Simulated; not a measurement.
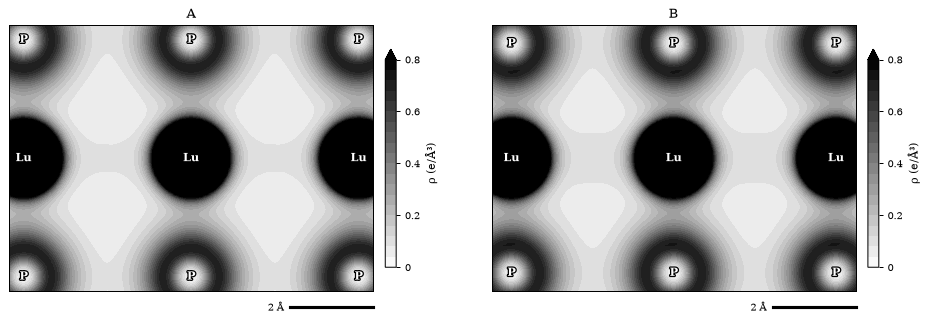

LuP. The valence pseudo-density of two cells that differ in size, on the (11̄0) plane of each (indices in the axes of the calculation cell), at one length scale and on one colour scale; one has 21.1 and the other 23.2 Å³ an atom.

All numbers below come from an electronic-structure code, DFT PBE, scalar-relativistic, plane waves, PAW.

Q: Which panel shows the smaller cell, and what does the compression change?

A: Panel B is the smaller cell, by 9 % in volume. From the larger cell to the smaller, the shortest Lu–P contact goes from 2.85 to 2.76 Å, and the density at its midpoint from 0.26 to 0.29 e/Å³; the pressure goes from −7 to 0.0 GPa.

Wall time of the runs with 2 atoms in the input: PBE single point, 7.6 s; PBE cell relaxation, 22 s. They ran on one thread of Arm Neoverse V2. This isn't a like-for-like benchmark. The hosts were shared, and the program was a development build.
